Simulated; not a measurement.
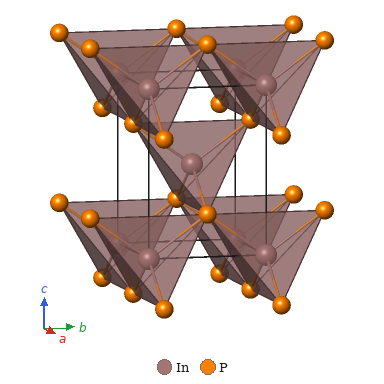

System: InP, space group F-43m (No. 216). The picture shows the cell.

The given structure:
```yaml
crystal:
  lattice:
    - [0.00000, -2.98003, -2.98003]
    - [0.00000, 2.98003, -2.98003]
    - [5.96007, 0.00000, 0.00000]
  atoms:
    - { symbol: In, position: [0.50000, 0.50000, 0.50000] }
    - { symbol: In, position: [0.00000, 0.00000, 0.00000] }
    - { symbol: P, position: [0.00000, 0.50000, 0.25000] }
    - { symbol: P, position: [0.50000, 0.00000, 0.75000] }
```

Displacement pattern for amplitude 1 (x, y, z for each atom, in the order of the cell):
```
atom     x      y      z
 In1  0.00   1.00   0.00
 In2  0.00  -1.00   0.00
  P3  0.00   0.00   0.73
  P4  0.00   0.00  -0.73
```

Computed with an electronic-structure code: a normal mode of the cell frozen into a crystal at growing amplitude, by plane-wave density functional theory with PAW datasets, free energies less that of the undisturbed cell; scalar-relativistic. Level: PBE, no spin polarisation.

- wave cutoff: 420 eV
- k mesh: 8×8×6
- occupations: Gaussian
- smearing width: 0.05 eV
- k shift: (0, 0, 0) (mesh steps)
- start: relaxed

The points at mode amplitude −0.09, −0.03, 0.06 and 0.12 follow from computed ones by symmetry.

What does the calculation give for the energy change against mode amplitude? The mode amplitude takes the values −0.120, −0.090, −0.060, −0.030, 0.000, 0.015, 0.030, 0.045, 0.060, 0.075, 0.090, 0.105, 0.120 Å.

The energy rises on both sides of the starting structure, which is therefore a minimum along this path. The energy change is 30.5 meV/cell at mode amplitude −0.120 Å and 30.5 meV/cell at 0.120 Å; the lowest computed point is at mode amplitude 0.000 Å (0.0 meV/cell), in a single well. The harmonic force constant k (E = k x²/2 near the start) is 4.23 eV/Å². The phonon wavenumber is 66.1 cm⁻¹.

| mode amplitude, largest move (Å) | energy change (meV/cell) |
| --- | --- |
| −0.120 | 30.5 |
| −0.090 | 17.1 |
| −0.060 | 7.6 |
| −0.030 | 1.9 |
| 0.000 | 0.0 |
| 0.015 | 0.5 |
| 0.030 | 1.9 |
| 0.045 | 4.3 |
| 0.060 | 7.6 |
| 0.075 | 11.9 |
| 0.090 | 17.1 |
| 0.105 | 23.3 |
| 0.120 | 30.5 |

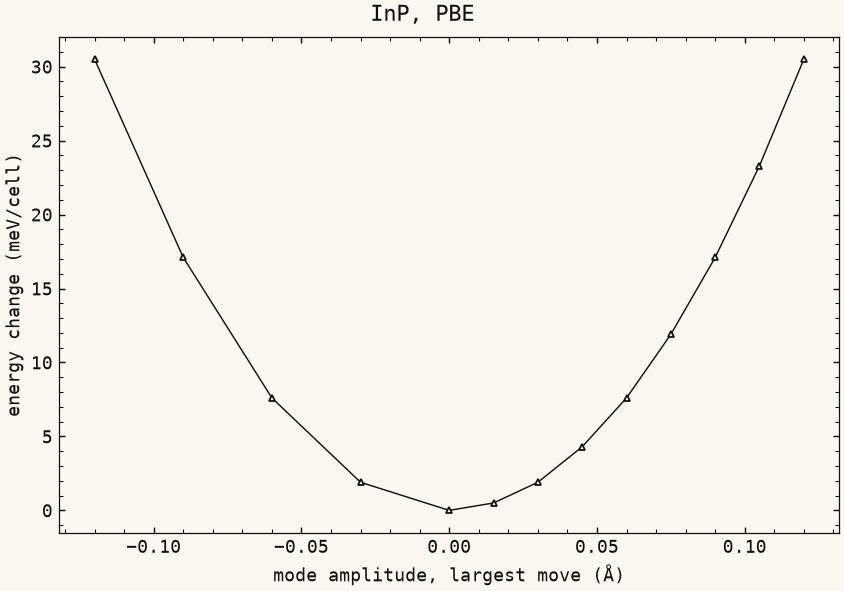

Run times: 9 of the runs behind this (PBE single point; inputs of 4 atoms) took 7.7 to 11 s of wall time each (median 9.7 s), on 2 threads of Intel Xeon at 2.7 GHz. Launch command: `dft run input.yaml --threads 2 --pin off --max-ram 5120MiB --backend cpu --events-out ev --progress --plain --runs-dir out`. The hosts were shared, so the times are rough. The program was a development build.
